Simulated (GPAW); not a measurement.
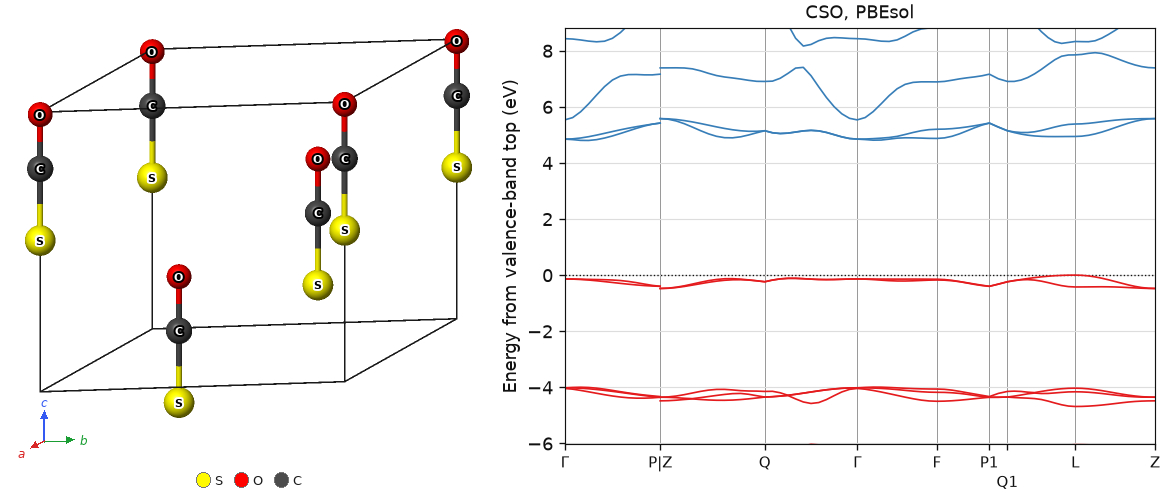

Describe the figure.

Band structure of CSO, space group R3m, 3 atoms in the primitive cell (a = 6.588 Å, c = 6.131 Å (hexagonal axes)), beside the structure. Level of theory: PBEsol, PAW data sets generated in the run's folder for this functional, no spin polarisation, no spin-orbit coupling, 4×4×4 k mesh, 800 eV cutoff; code GPAW 26.7.0. Energies are counted from the top of the valence band.

The bands leave a gap. The gap along this path is 4.80 eV and indirect, from the valence-band top at L to the conduction-band bottom between Γ and P; the smallest direct gap is 4.94 eV, at L. At Γ the lowest conduction band lies only 0.05 eV higher. The top valence level at L is a single band, not degenerate (spin aside). The top valence band spans 0.5 eV and the lowest conduction band 0.8 eV. The direct gaps are 4.99 eV at Γ, 5.82 eV at P1 and 6.06 eV at Z.

The cell is under a strain of +1 % (uniaxial z). LDA, GGA and most meta-GGA functionals understate gaps. The cell comes from a database of computed structures, and whether it is the stable form of this composition wasn't checked. In reduced coordinates of the cell that was run, P is (0.43, −0.57, 0.43), Z is (0.5, −0.5, 0.5), Q is (0.359, 0.359, 0.359), F is (0.5, −0.5, 0), P1 is (0.57, −0.43, −0.43), Q1 is (0.641, −0.359, −0.359) and L is (0.5, 0, 0).

Cost: the PBEsol band structure behind this (3 atoms in its input) took 2.9 min of wall time on one thread of Intel Xeon at 2.5 GHz (Skylake/Cascade Lake). The host was shared with other jobs.
